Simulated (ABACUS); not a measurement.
# NaCoO2 (R-3m) in ABACUS: runs at scaled volumes

Single points of NaCoO2 at other volumes, in PBEsol.

All numbers are computed with ABACUS 3.10.1; they aren't measurements. Logs are shortened: lines on timing, memory, paths and dates and some standing lists are left out, and cuts for length are marked.

## 1. The cell of the first run

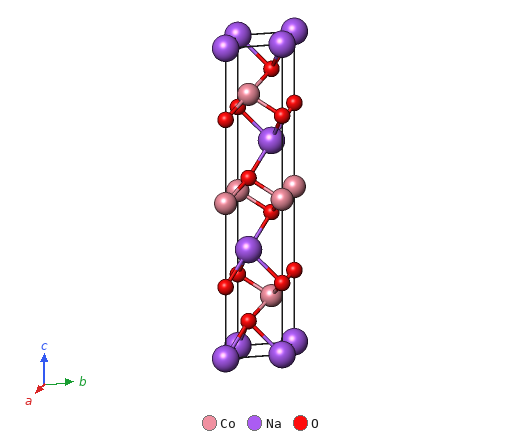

The structure, seen slightly off an axis (cobalt pink, sodium purple, oxygen red).

The cell is a database's computed one.

## 2. Equation of state, PBEsol, collinear spin, ferromagnetic start, 8.70 Å³/atom (volume scaled by 0.94)

File INPUT:

```
INPUT_PARAMETERS
suffix              NaCoO2
calculation         scf
basis_type          pw
pseudo_dir          ./
symmetry            1
dft_functional      pbesol
ecutwfc             97
pseudo_rcut         7
nspin               2
nbands              24
ks_solver           dav
smearing_method     fd
smearing_sigma      0.00367493
scf_thr             1e-08
scf_nmax            100
mixing_type         broyden
mixing_beta         0.4
cal_force           1
cal_stress          1
kpar                4
```

File STRU:

```
ATOMIC_SPECIES
Co 58.9332 Co.upf
Na 22.9898 Na.upf
O 15.9990 O.upf

LATTICE_CONSTANT
1.8897261246

LATTICE_VECTORS
1.4112746038 0.8147997723 5.0415918835
-1.4112746038 0.8147997723 5.0415918835
0.0000000000 -1.6295995448 5.0415918835

ATOMIC_POSITIONS
Direct

Co
0.0
1
0.5000000000 0.5000000000 0.5000000000 1 1 1 mag 2

Na
0.0
1
0.0000000000 0.0000000000 0.0000000000 1 1 1 mag 0

O
0.0
2
0.7694070600 0.7694070600 0.7694070600 1 1 1 mag 0
0.2305929400 0.2305929400 0.2305929400 1 1 1 mag 0
```

File KPT:

```
K_POINTS
0
Gamma
11 11 11 0 0 0
```

Potentials or basis: PseudoDojo NC SR 0.4.1 PBEsol standard, plane waves.

On the command line:

```sh
$ OMP_NUM_THREADS=1 mpirun -np 4 abacus > log
```

running log:

```text
ABACUS v3.10.1

               Atomic-orbital Based Ab-initio Computation at UStc

 ------------------------------------------------------------------------------------

 READING GENERAL INFORMATION
                           global_out_dir = OUT.NaCoO2/
                           global_in_card = INPUT
                               pseudo_dir = ./
                              orbital_dir =
                                    DSIZE = 4
                                    GSIZE = 1

 READING UNITCELL INFORMATION
                                    ntype = 3
                  lattice constant (Bohr) = 1.88973
              lattice constant (Angstrom) = 1

 READING ATOM TYPE 1
                               atom label = Co
                      L=0, number of zeta = 1
                      L=1, number of zeta = 1
                      L=2, number of zeta = 1
             number of atom for this type = 1
               magnetization of element 1 = 2

 READING ATOM TYPE 2
                               atom label = Na
                      L=0, number of zeta = 1
                      L=1, number of zeta = 1
                      L=2, number of zeta = 1
             number of atom for this type = 1
               magnetization of element 2 = 0

 READING ATOM TYPE 3
                               atom label = O
                      L=0, number of zeta = 1
                      L=1, number of zeta = 1
                      L=2, number of zeta = 1
             number of atom for this type = 2
               magnetization of element 3 = 0

                        TOTAL ATOM NUMBER = 4
DIRECT COORDINATES
    atom                   x                   y                   z     mag                  vx                  vy                  vz
taud_Co1            0.5000000000        0.5000000000        0.5000000000  2.0000        0.0000000000        0.0000000000        0.0000000000
taud_Na1            0.0000000000        0.0000000000        0.0000000000  0.0000        0.0000000000        0.0000000000        0.0000000000
taud_O1            0.7694070600        0.7694070600        0.7694070600  0.0000        0.0000000000        0.0000000000        0.0000000000
taud_O2            0.2305929400        0.2305929400        0.2305929400  0.0000        0.0000000000        0.0000000000        0.0000000000

                          Volume (Bohr^3) = 234.735
                             Volume (A^3) = 34.7841

 Lattice vectors: (Cartesian coordinate: in unit of a_0)
             +1.41127             +0.8148            +5.04159
             -1.41127             +0.8148            +5.04159
                   +0             -1.6296            +5.04159
 Reciprocal vectors: (Cartesian coordinate: in unit of 2 pi/a_0)
             +0.35429           +0.204549          +0.0661167
             -0.35429           +0.204549          +0.0661167
                   +0           -0.409098          +0.0661167
 The esolver type has been set to : ksdft_pw

                PAO radial cut off (Bohr) = 7

 Read in pseudopotential file is Co.upf
                     pseudopotential type = NC
[... 219 lines left out ...]
 projector 3 L=1
 projector 4 L=1
 projector 5 L=2
 projector 6 L=2
 Na non-local projectors:
 projector 1 L=0
 projector 2 L=0
 projector 3 L=1
 projector 4 L=1
 O non-local projectors:
 projector 1 L=0
 projector 2 L=0
 projector 3 L=1
 projector 4 L=1
 projector 5 L=2
      TOTAL NUMBER OF NONLOCAL PROJECTORS = 52

 Init Non-Local PseudoPotential table :
 Init Non-Local-Pseudopotential done.

                                     npwx = 3821

 Make real space PAO into reciprocal space.
       max mesh points in Pseudopotential = 701
     dq(describe PAO in reciprocal space) = 0.01
                                    max q = 1186

 number of pseudo atomic orbitals for Co is 4
WARNING: norm of atomic wavefunction # 3 of atomic type Co is 0.999987, renormalized
WARNING: norm of atomic wavefunction # 4 of atomic type Co is 0.99734, renormalized

 number of pseudo atomic orbitals for Na is 3
WARNING: norm of atomic wavefunction # 3 of atomic type Na is 0.965363, renormalized

 number of pseudo atomic orbitals for O is 2
WARNING: norm of atomic wavefunction # 2 of atomic type O is 0.999978, renormalized

 -------------------------------------------
 SELF-CONSISTENT
 -------------------------------------------
                                 init_chg = atomic

 PW ALGORITHM --------------- ION=   1  ELEC=   1--------------------------------

          total magnetism (Bohr mag/cell) = 0.328072
       absolute magnetism (Bohr mag/cell) = 0.567677
                        nelec for spin up = 19.164
                      nelec for spin down = 18.836
[... 161 lines left out ...]
 Density error is 6.0787340129e-09
                          Error Threshold = 8.51545080724e-11
----------------------------------------------------------
     Energy           Rydberg                 eV
----------------------------------------------------------
 E_KohnSham     -462.9241458626      -6298.4061255140
 E_KS(sigma->0) -462.9241454676      -6298.4061201396
 E_Harris       -462.9240664510      -6298.4050450645
 E_band         -33.6183096560       -457.4005684495
 E_one_elec     -245.8027925120      -3344.3185624747
 E_Hartree      145.3192529460       1977.1698691689
 E_xc           -85.8696195500       -1168.3161109727
 E_Ewald        -276.5709859565      -3762.9413104867
 E_entropy(-TS) -0.0000007900        -0.0000107488
 E_descf        0.0000000000         0.0000000000
 E_exx          0.0000000000         0.0000000000
 E_Fermi        0.9385014824         12.7689677419
----------------------------------------------------------

 charge density convergence is achieved
 final etot is -6298.4061255 eV
 EFERMI = 12.768967742 eV

 STATE ENERGY(eV) AND OCCUPATIONS    NSPIN == 2
SPIN UP :
 1/37 kpoint (Cartesian) = 0.0000 0.0000 0.0000 (3821 pws)
       1       -82.6650    0.000751315
       2       -46.1056    0.000751315
       3       -46.1056    0.000751315
       4       -46.0173    0.000751315
       5       -38.8337    0.000751315
       6       -11.1224    0.000751315
[... 146 lines left out ...]
      23        21.3969    5.16374e-78
      24        23.1316        0.00000

[... levels at 68 further k points ...]

------------------------------------------------------------------------------------------
 TOTAL-FORCE (eV/Angstrom)
------------------------------------------------------------------------------------------
                       Co1         0.0000000000         0.0000000000         0.0000000000
                       Na1         0.0000000000         0.0000000000         0.0000000000
                        O1         0.0000000000         0.0000000000        -0.0353529825
                        O2         0.0000000000         0.0000000000         0.0353529825
------------------------------------------------------------------------------------------

----------------------------------------------------------------
 TOTAL-STRESS (KBAR)
----------------------------------------------------------------
       126.3872178467         0.0000000000         0.0000000000
         0.0000000000       126.3872178584         0.0000000017
         0.0000000000         0.0000000017        82.6095991050
----------------------------------------------------------------
 TOTAL-PRESSURE: 111.794678 KBAR

 --------------------------------------------
 !FINAL_ETOT_IS -6298.4061255140459252 eV
 --------------------------------------------
```

Run time: 6.3 min. Hardware: 4 MPI ranks of Intel Xeon Platinum 8259CL at 2.50GHz (Skylake/Cascade Lake), shared host; peak memory 1.1 GiB.

Results:

```yaml
Free_energy: -6298.4061 eV
Pressure: 11.2 GPa
Largest_force: 0.035 eV/Å
Band_gap_on_the_k_mesh: 0.87 eV, indirect (least direct gap 0.95 eV)
Net_moment: 0.00 μB per cell
Absolute_moment: 0.00 μB per cell
```

Caveat: the starting moments collapsed, and a magnetic state may lie lower; an odd mesh through Γ misses points on the zone boundary, where band edges often lie.

## 3. Equation of state, PBEsol, collinear spin, ferromagnetic start, 8.88 Å³/atom (volume scaled by 0.96)

INPUT is that of step 2.

Changes to STRU since step 2:

```diff
@@ -9,5 +9,5 @@
 LATTICE_VECTORS
-1.4112746038 0.8147997723 5.0415918835
--1.4112746038 0.8147997723 5.0415918835
-0.0000000000 -1.6295995448 5.0415918835
+1.4212134848 0.8205379880 5.0770972214
+-1.4212134848 0.8205379880 5.0770972214
+0.0000000000 -1.6410759760 5.0770972214
```

KPT is that of step 2.

Potentials or basis: PseudoDojo NC SR 0.4.1 PBEsol standard, plane waves.

On the command line:

```sh
$ OMP_NUM_THREADS=1 mpirun -np 4 abacus > log
```

running log:

```text
ABACUS v3.10.1

               Atomic-orbital Based Ab-initio Computation at UStc

 ------------------------------------------------------------------------------------

 READING GENERAL INFORMATION
                           global_out_dir = OUT.NaCoO2/
                           global_in_card = INPUT
                               pseudo_dir = ./
                              orbital_dir =
                                    DSIZE = 4
                                    GSIZE = 1

 READING UNITCELL INFORMATION
                                    ntype = 3
                  lattice constant (Bohr) = 1.88973
              lattice constant (Angstrom) = 1

 READING ATOM TYPE 1
                               atom label = Co
                      L=0, number of zeta = 1
                      L=1, number of zeta = 1
                      L=2, number of zeta = 1
             number of atom for this type = 1
               magnetization of element 1 = 2

 READING ATOM TYPE 2
                               atom label = Na
                      L=0, number of zeta = 1
                      L=1, number of zeta = 1
                      L=2, number of zeta = 1
             number of atom for this type = 1
               magnetization of element 2 = 0

 READING ATOM TYPE 3
                               atom label = O
                      L=0, number of zeta = 1
                      L=1, number of zeta = 1
                      L=2, number of zeta = 1
             number of atom for this type = 2
               magnetization of element 3 = 0

                        TOTAL ATOM NUMBER = 4
DIRECT COORDINATES
    atom                   x                   y                   z     mag                  vx                  vy                  vz
taud_Co1            0.5000000000        0.5000000000        0.5000000000  2.0000        0.0000000000        0.0000000000        0.0000000000
taud_Na1            0.0000000000        0.0000000000        0.0000000000  0.0000        0.0000000000        0.0000000000        0.0000000000
[... 266 lines left out ...]
 number of pseudo atomic orbitals for Co is 4
WARNING: norm of atomic wavefunction # 3 of atomic type Co is 0.999987, renormalized
WARNING: norm of atomic wavefunction # 4 of atomic type Co is 0.99734, renormalized

 number of pseudo atomic orbitals for Na is 3
WARNING: norm of atomic wavefunction # 3 of atomic type Na is 0.965363, renormalized

 number of pseudo atomic orbitals for O is 2
WARNING: norm of atomic wavefunction # 2 of atomic type O is 0.999978, renormalized

 -------------------------------------------
 SELF-CONSISTENT
 -------------------------------------------
                                 init_chg = atomic

 PW ALGORITHM --------------- ION=   1  ELEC=   1--------------------------------

          total magnetism (Bohr mag/cell) = 0.461878
       absolute magnetism (Bohr mag/cell) = 0.658816
                        nelec for spin up = 19.2309
                      nelec for spin down = 18.7691
[... 161 lines left out ...]
 Density error is 3.96515836002e-09
                          Error Threshold = 1.07301843098e-10
----------------------------------------------------------
     Energy           Rydberg                 eV
----------------------------------------------------------
 E_KohnSham     -462.9271242423      -6298.4466484494
 E_KS(sigma->0) -462.9271236334      -6298.4466401642
 E_Harris       -462.9265437281      -6298.4387501487
 E_band         -34.4867578843       -469.2164127726
 E_one_elec     -248.8455135199      -3385.7169056062
 E_Hartree      146.3702601297       1991.4695555060
 E_xc           -85.8150097928       -1167.5731071081
 E_Ewald        -274.6368598414      -3736.6261746708
 E_entropy(-TS) -0.0000012179        -0.0000165703
 E_descf        0.0000000000         0.0000000000
 E_exx          0.0000000000         0.0000000000
 E_Fermi        0.9089939681         12.3674974141
----------------------------------------------------------

 charge density convergence is achieved
 final etot is -6298.4466484 eV
 EFERMI = 12.367497414 eV

 STATE ENERGY(eV) AND OCCUPATIONS    NSPIN == 2
SPIN UP :
 1/37 kpoint (Cartesian) = 0.0000 0.0000 0.0000 (3871 pws)
       1       -83.0150    0.000751315
       2       -46.4532    0.000751315
       3       -46.4532    0.000751315
       4       -46.3625    0.000751315
       5       -39.1810    0.000751315
       6       -11.4460    0.000751315
[... 146 lines left out ...]
      23        20.9581    1.08901e-77
      24        22.6022        0.00000

[... levels at 68 further k points ...]

------------------------------------------------------------------------------------------
 TOTAL-FORCE (eV/Angstrom)
------------------------------------------------------------------------------------------
                       Co1         0.0000000000         0.0000000000         0.0000000000
                       Na1         0.0000000000         0.0000000000         0.0000000000
                        O1         0.0000000000         0.0000000000         0.1557305338
                        O2         0.0000000000         0.0000000000        -0.1557305338
------------------------------------------------------------------------------------------

----------------------------------------------------------------
 TOTAL-STRESS (KBAR)
----------------------------------------------------------------
        75.6743385163         0.0000000000         0.0000000000
        -0.0000000000        75.6743385209        -0.0000000000
         0.0000000000        -0.0000000000        40.5367859425
----------------------------------------------------------------
 TOTAL-PRESSURE: 63.961821 KBAR

 --------------------------------------------
 !FINAL_ETOT_IS -6298.4466484494041651 eV
 --------------------------------------------
```

It took 6.5 min on 4 MPI ranks of Intel Xeon Platinum 8259CL at 2.50GHz (Skylake/Cascade Lake), shared host; peak memory 1.2 GiB.

What came out:

* Free energy: -6298.4466 eV
* Pressure: 6.4 GPa
* Largest force: 0.156 eV/Å
* Band gap on the k mesh: 0.82 eV, indirect (least direct gap 0.91 eV)
* Net moment: 0.00 μB per cell
* Absolute moment: 0.00 μB per cell

Caveat: the starting moments collapsed, and a magnetic state may lie lower; an odd mesh through Γ misses points on the zone boundary, where band edges often lie.

## 4. Equation of state, PBEsol, collinear spin, ferromagnetic start, 9.07 Å³/atom (volume scaled by 0.98)

INPUT is that of step 3.

Changes to STRU since step 3:

```diff
@@ -9,5 +9,5 @@
 LATTICE_VECTORS
-1.4212134848 0.8205379880 5.0770972214
--1.4212134848 0.8205379880 5.0770972214
-0.0000000000 -1.6410759760 5.0770972214
+1.4310152668 0.8261970495 5.1121127915
+-1.4310152668 0.8261970495 5.1121127915
+0.0000000000 -1.6523940990 5.1121127915
```

KPT is that of step 3.

On the command line:

```sh
$ OMP_NUM_THREADS=1 mpirun -np 4 abacus > log
```

It took 5.6 min on 4 MPI ranks of Intel Xeon Platinum 8259CL at 2.50GHz (Skylake/Cascade Lake), shared host; peak memory 1.2 GiB.

The run converged. Its results:

```
Free energy            : -6298.4662 eV
Pressure               : 2.1 GPa
Largest force          : 0.330 eV/Å
Band gap on the k mesh : 0.78 eV, indirect (least direct gap 0.86 eV)
Net moment             : 0.00 μB per cell
Absolute moment        : 0.00 μB per cell
```

Caveat: the starting moments collapsed, and a magnetic state may lie lower; an odd mesh through Γ misses points on the zone boundary, where band edges often lie.
